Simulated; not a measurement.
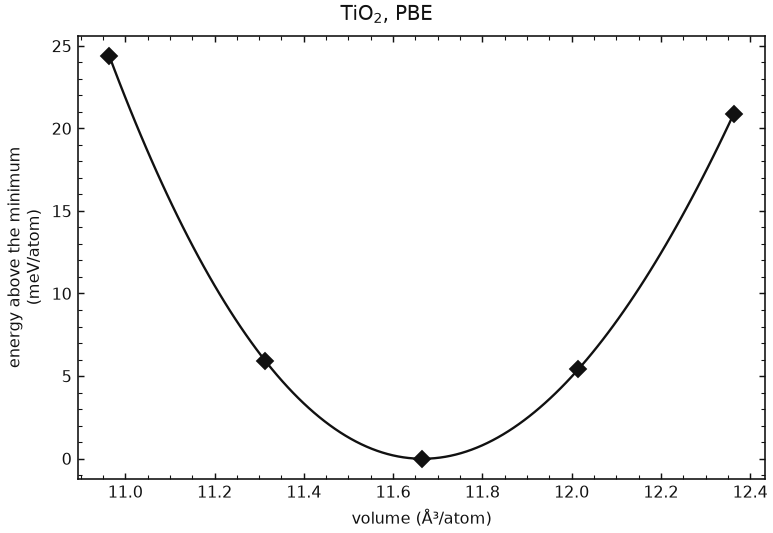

The figure shows the energy above the minimum against volume for TiO₂, space group I4_1/amd (No. 141).

The given structure:
```cif
data_structure
_symmetry_space_group_name_H-M 'P 1'
_symmetry_Int_Tables_number 1
_cell_length_a 5.5430
_cell_length_b 5.5430
_cell_length_c 5.5430
_cell_angle_alpha 139.917
_cell_angle_beta 139.917
_cell_angle_gamma 57.980
_cell_volume 69.98
loop_
_atom_site_label
_atom_site_type_symbol
_atom_site_fract_x
_atom_site_fract_y
_atom_site_fract_z
_atom_site_occupancy
Ti1 Ti 0.00000 0.00000 0.00000 1
Ti2 Ti 0.75000 0.25000 0.50000 1
O1 O 0.20649 0.20649 0.00000 1
O2 O 0.95649 0.45649 0.50000 1
O3 O 0.54351 0.04351 0.50000 1
O4 O 0.79351 0.79351 0.00000 1
```

Calculation: third-order Birch-Murnaghan fit to density functional energies at scaled volumes of the given relaxed cell, shape and atoms relaxed at each volume (as far as symmetry leaves them free); energies count from the fitted minimum; plane waves with PAW datasets, Γ-centred k mesh. Level: PBE, no spin polarisation.

wave cutoff 420 eV; k mesh 10×10×10; occupations Gaussian; smearing width 0.02 eV.

From this curve and the settings, what does the calculation give for the pressure and gap on the k mesh at the same points?

The pressure falls from 11.58 GPa at volume 10.964 Å³/atom to −9.25 GPa at 12.364 Å³/atom, and changes sign near 11.67 Å³/atom. The gap on the k mesh stays open and runs from 2.076 eV at volume 10.964 Å³/atom to 2.122 eV at 12.364 Å³/atom, with its largest value, 2.138 eV, at 12.014 Å³/atom.

```tsv
volume (Å³/atom)	pressure (GPa)	gap on the k mesh (eV)
10.964	11.58	2.076
11.314	5.51	2.115
11.664	0.02	2.135
12.014	-4.90	2.138
12.364	-9.25	2.122
```

Wall time of the runs with 6 atoms in the input, where recorded: PBE fixed-volume relaxation (4 runs), 28 to 58 s each; PBE cell relaxation, 59 s. They ran on 2 threads of Intel Xeon at 2.7 GHz. Launch command: `dft run input.yaml --threads 2 --pin off --max-ram 5120MiB --backend cpu --events-out ev --progress --plain --runs-dir out`. Each time covers all that its run computed. The hosts were shared, so the times are rough. The program was a development build.
